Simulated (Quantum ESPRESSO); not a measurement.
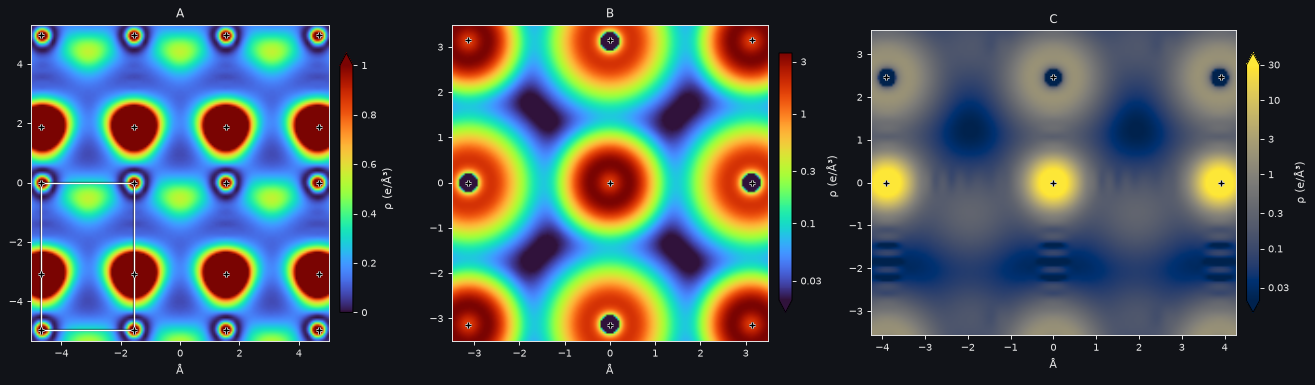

The valence electron density of 3 systems, each on a plane through atoms (crosses mark nuclei in the plane).

The calculation used Kohn-Sham DFT of a periodic cell, PBEsol, GBRV 1.5 PBEsol in Quantum ESPRESSO 7.5.

System 1: KCl, the (100) plane of the conventional cell. Space group Fm-3m.

```
K Cl
1.0
     6.29294    0.00000    0.00000
     0.00000    6.29294    0.00000
     0.00000    0.00000    6.29294
K Cl
4 4
Direct
  0.00000 0.00000 0.00000
  0.50000 0.50000 0.00000
  0.50000 0.00000 0.50000
  0.00000 0.50000 0.50000
  0.50000 0.00000 0.00000
  0.00000 0.50000 0.00000
  0.00000 0.00000 0.50000
  0.50000 0.50000 0.50000
```

System 2: AlN, the (010) plane of the conventional cell. Space group P6₃mc.

```xyz
4
Lattice="3.1130 0.0000 0.0000 -1.5565 2.6959 0.0000 0.0000 0.0000 4.9810" Properties=species:S:1:pos:R:3 pbc="T T T"
Al    1.5565    0.8986    2.4905
Al    0.0000    1.7973    0.0000
N     1.5565    0.8986    4.3833
N     0.0000    1.7973    1.8928
```

System 3: CuCl, the (010) plane of the conventional cell. Space group P6₃mc; computed pressure about −6 GPa in this cell.

### Match each panel to its system.

Panel A is system 2, AlN: the plane holds Al and N. Al–N (1.89 Å): ρ is about 0.66 e/Å³ halfway. Panel B is system 1, KCl: the plane holds K and Cl. K–Cl (3.15 Å): ρ at the midpoint is about 0.09 e/Å³. Panel C is system 3, CuCl: the plane holds Cu and Cl. Cu–Cl (2.47 Å): the density is about 0.42 e/Å³ at the midpoint, with its minimum of 0.25 e/Å³ about 1.1 Å from Cu.

Timing: 3 timed runs behind this (PBEsol single point; inputs of 2 to 4 atoms) took 10 to 75 s of wall time each, on 2 MPI ranks of Arm Neoverse V2. The hosts were shared with other jobs.
